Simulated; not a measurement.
## A series of single points on ScF₃

System: ScF₃ (12 atoms in the cell).
Method: DFT LDA, scalar-relativistic, plane waves, PAW, no spin polarisation.

The 7 runs differ only in the geometry, by a strain of the cell at fixed fractional positions. Against run 4, the strain is εzz = η. The structure derives from an entry of the Crystallography Open Database.

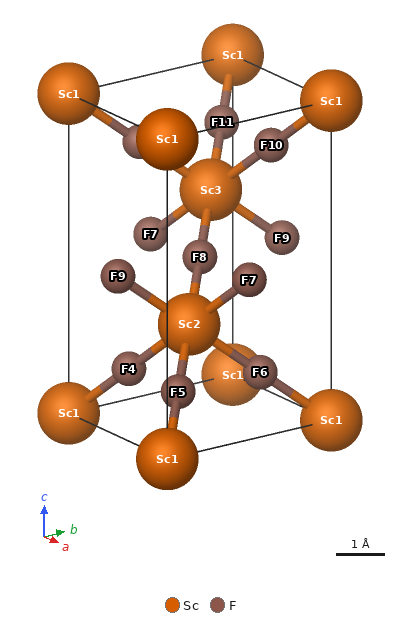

Figure 1. The structure of run 4 (ball-and-stick view of the cell of the calculation, seen slightly off an axis; atoms are numbered from 1 in the order of the input). An atom can appear more than once, as a periodic image.

## Input of run 4
```yaml
crystal:
  lattice:
    - [5.6172466787, 0.0, 0.0]
    - [-2.8086233394, 4.8646783231, 0.0]
    - [0.0, 0.0, 6.8850845885]
  atoms:
    - { symbol: Sc, position: [0.0, 0.0, 0.0] }
    - { symbol: Sc, position: [0.6666666667, 0.3333333333, 0.3333333333] }
    - { symbol: Sc, position: [0.3333333333, 0.6666666667, 0.6666666667] }
    - { symbol: F, position: [0.3333333333, 0.1669259329, 0.1666666667] }
    - { symbol: F, position: [0.8330740671, 0.1664074004, 0.1666666667] }
    - { symbol: F, position: [0.8335925996, 0.6666666667, 0.1666666667] }
    - { symbol: F, position: [0.0, 0.5002592663, 0.5] }
    - { symbol: F, position: [0.4997407337, 0.4997407337, 0.5] }
    - { symbol: F, position: [0.5002592663, 0.0, 0.5] }
    - { symbol: F, position: [0.6666666667, 0.8335925996, 0.8333333333] }
    - { symbol: F, position: [0.1664074004, 0.8330740671, 0.8333333333] }
    - { symbol: F, position: [0.1669259329, 0.3333333333, 0.8333333333] }
basis:
  ecutwfc: 420
kpoints:
  mp_grid: { grid: [6, 6, 4] }
  band_path: { path: [VBM, CBM], npoints: 2 }
hamiltonian:
  xc: lda
scf:
  occupations: { method: gaussian, width: 0.02 }
output:
  forces: true
  stress: true
  eigenvalues: true
checkpoint:
  read: start.run
  write: ck
  compress: false
  write_wavefunctions: false
  write_every: 100000
```

Command:
```bash
dft run input.yaml --threads 1 --pin off --max-ram 2560MiB --backend cpu --events-out ev --progress --plain --runs-dir out
```

Run 3 differs from it as follows:
```diff
-    - [0.0, 0.0, 6.8850845885]
+    - [0.0, 0.0, 6.8162337426]
```

## Results, with one run withheld

| run | strain parameter η (%) | free energy per atom, from the lowest run given (meV) | pressure (GPa) | gap on the mesh (eV) |
| --- | --- | --- | --- | --- |
| 1 | −3.0000 | 5.74 | 3.41 | 6.49 |
| 2 | −2.0000 | 2.50 | 2.22 | 6.45 |
| 3 | −1.0000 | ? | ? | ? |
| 4 | 0.0000 | 0.00 | −0.01 | 6.36 |
| 5 | 1.0000 | 0.64 | −1.06 | 6.31 |
| 6 | 2.0000 | 2.53 | −2.05 | 6.26 |
| 7 | 3.0000 | 5.65 | −3.01 | 6.20 |

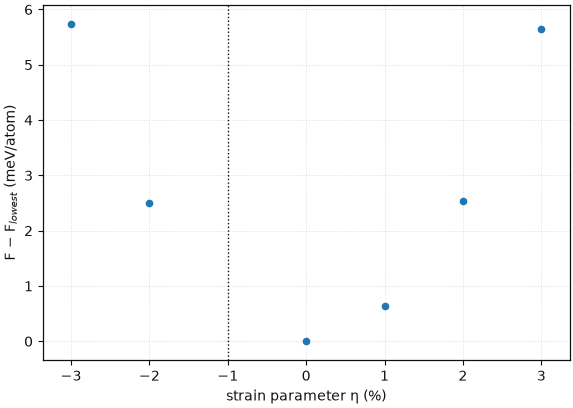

Figure 2. Free energy per atom of the runs given; the dotted line marks run 3.

Estimate the energy of run 3 from the others.

A cubic polynomial in the coordinate, fitted to the 6 runs given, misses them by at most 0.01 meV per atom. With x = η − 0.1667, it reads F = 0.010394 + 0.23542 x + 0.63142 x² − 0.0043841 x³ (meV per atom). At run 3 it gives 0.60 meV per atom, and the run itself gives 0.55. The fit has its minimum at η = −0.0194 %. The gap on the mesh goes, without turning, from 6.49 eV in run 1 to 6.20 eV in run 7; run 3 has 6.41 eV. These are gaps of this functional on this mesh, which can miss the band edges; they aren't the measured gap.

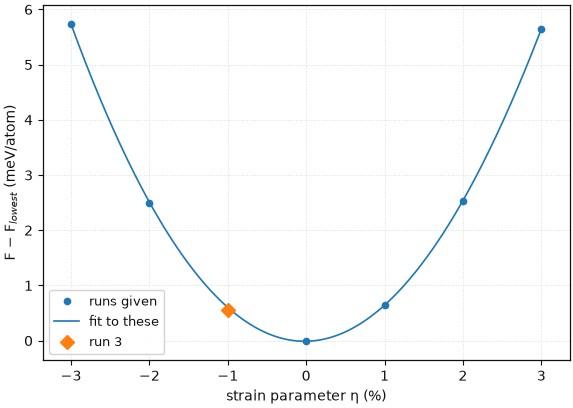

Figure 3. The fit and the withheld run.

## Output, shortened to warnings, some set-up lines, iterations and results (run 3)
```
Basis set: ecut = 420 eV, 3659 PW (Γ)
Symmetry: 18 space group operations
k-points: 24 of 144 (time reversal used)
Initial density: read from a saved state, or passed on in memory by an earlier SCF of this step, an earlier step, the calling program or the single point that the run made first
[...]
SCF iter   1: F=—  HF=-13433.404417 eV  |F-HF|=—  |Δ(HF+E_count)|=         —  Δρ=4.62e-6  dr2=5.13e-8  ethr=2.69e-8  ⟨swp⟩=3.5  Hψ=8927  notcnv=0
SCF iter   2: F=-13433.404417 eV  HF=-13433.404417 eV  |F-HF|=3.28e-8  |Δ(HF+E_count)|=   1.61e-8  Δρ=2.11e-6  dr2=1.55e-8  ethr=5.34e-11  ⟨swp⟩=6.5  Hψ=5168  notcnv=0
SCF 1 converged in 2 iterations: F = -13433.404417 eV  dr2 = 1.55e-8
NSCF: frozen V_eff on 34 k-points
NSCF: frozen V_eff on 34 k-points
NSCF: frozen V_eff on 34 k-points
NSCF: frozen V_eff on 34 k-points
NSCF: frozen V_eff on 34 k-points
NSCF: frozen V_eff on 20 k-points
NSCF: frozen V_eff on 8 k-points
NSCF: frozen V_eff on 8 k-points
NSCF: frozen V_eff on 8 k-points
NSCF: frozen V_eff on 3 k-points
SCF converged after 2 iterations
Free energy (F): -13433.404417 eV
Harris-Foulkes:  -13433.404417 eV  (|F-HF|=3.28e-8)
Internal energy: -13433.404417 eV  (E = F + TS)
E sigma→0 (E₀):  -13433.404417 eV
Fermi energy:    2.907510 eV
--- Per-component energies (eV) ---
  E_band       = -1159.334041
  E_kinetic    = 2637.383884
  E_local      = -10014.391859  (includes V_loc(G=0)·N_el)
  E_nonlocal   = 923.604636
  E_hartree    = 3769.584869
  E_xc         = -1014.506210
  E_vxc        = -1298.550301  (∫ρ·V_xc dr)
  E_paw        = -4413.182332  (= ΣΔE_a)
  E_vpaw       = -946.573661  (= ΣTr[D̂ρ^β])
  E_aug_tail   = 0.018229  (compensation charges beyond the density's cutoff)
  E_ewald      = -5323.849668
  E_core_change = 1.934034  (= ΣΔE_core)
  E_smearing   = -0.000000  (= −TS)
  E_closure    = -0.000000  (closes the sum)
  Σ components = -13433.404417   (vs F -13433.404417, Δ=0.00e0)
--- Forces (eV/Å), atoms counted from 1 ---
  atom   1  Sc     0.00000000     0.00000000     0.00000000
  atom   2  Sc     0.00000000     0.00000000     0.00000000
  atom   3  Sc     0.00000000     0.00000000     0.00000000
  atom   4  F      0.00077562    -0.00134342     0.00000000
  atom   5  F      0.00077562     0.00134342     0.00000000
  atom   6  F     -0.00155125    -0.00000000    -0.00000000
  atom   7  F      0.00077562    -0.00134342     0.00000000
  atom   8  F      0.00077562     0.00134342     0.00000000
  atom   9  F     -0.00155125    -0.00000000    -0.00000000
  atom  10  F      0.00077562    -0.00134342     0.00000000
  atom  11  F      0.00077562     0.00134342     0.00000000
  atom  12  F     -0.00155125    -0.00000000    -0.00000000
  max |Σ_I F_I| component: 3.37e-19 eV/Å
--- Stress (GPa, compression-positive) ---
        0.970266       0.000000       0.000000
       -0.000000       0.970266      -0.000000
        0.000000      -0.000000       1.290786
  P = ⅓ Tr σ = 1.0771 GPa (10.771 kbar)
```

Timing: 7 timed runs behind this (inputs of 12 atoms) took 2 min of wall time each, on one thread of Arm Neoverse V1. The hosts were shared with other jobs. The program was a development build.
